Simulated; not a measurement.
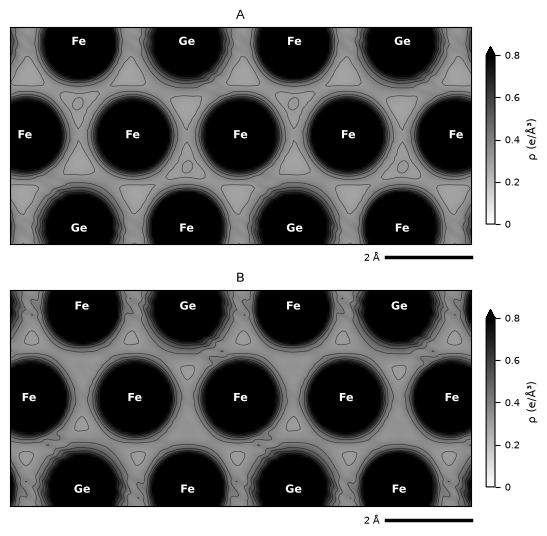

FeGe. The valence charge density (pseudo) of two cells that differ in size, on the (001) plane of each (indices in the axes of the calculation cell), at one length scale and on one colour scale; one has 14.8 and the other 15.7 Å³ an atom.

Space group P6/mmm; a cell that goes back to a database of computed crystals (as listed there, or changed since), not necessarily the ambient phase; spin-polarised.

Computed with Kohn-Sham DFT of a periodic cell, LDA, built-in PAW.

The larger cell:

```cif
data_structure
_symmetry_space_group_name_H-M 'P 1'
_symmetry_Int_Tables_number 1
_cell_length_a 5.0956
_cell_length_b 5.0956
_cell_length_c 4.1965
_cell_angle_alpha 90.000
_cell_angle_beta 90.000
_cell_angle_gamma 120.000
_cell_volume 94.36
loop_
_atom_site_label
_atom_site_type_symbol
_atom_site_fract_x
_atom_site_fract_y
_atom_site_fract_z
_atom_site_occupancy
Ge1 Ge 0.66667 0.33333 0.50000 1
Ge2 Ge 0.33333 0.66667 0.50000 1
Ge3 Ge 0.00000 0.00000 0.00000 1
Fe1 Fe 0.00000 0.50000 0.00000 1
Fe2 Fe 0.50000 0.50000 0.00000 1
Fe3 Fe 0.50000 0.00000 0.00000 1
```

The smaller cell: a = 4.998 Å, b = 4.998 Å, c = 4.116 Å, α = 90.00°, β = 90.00°, γ = 120.00°.

Which is the denser cell? Describe the effect of the change.

Panel B is the smaller cell, by 6 % in volume. From the larger cell to the smaller, the shortest Fe–Fe contact goes from 2.55 to 2.50 Å, and the density at its midpoint from 0.33 to 0.36 e/Å³; Fe–Ge goes from 2.55 to 2.50 Å; the pressure goes from −20 to −15 GPa; the largest moment (Fe) goes from 1.5 to 1.4 μB.

Time and hardware: of two timed runs behind this (LDA single point; inputs of 6 atoms), the shorter took 20 s of wall time and the longer 22 s, on one thread of Intel Xeon at 2.3 GHz. Launch command: `dft run input.yaml --threads 1 --pin off --max-ram 3584MiB --backend cpu --events-out ev --progress --plain --runs-dir out`. The hosts were shared with other jobs. The program was a development build.
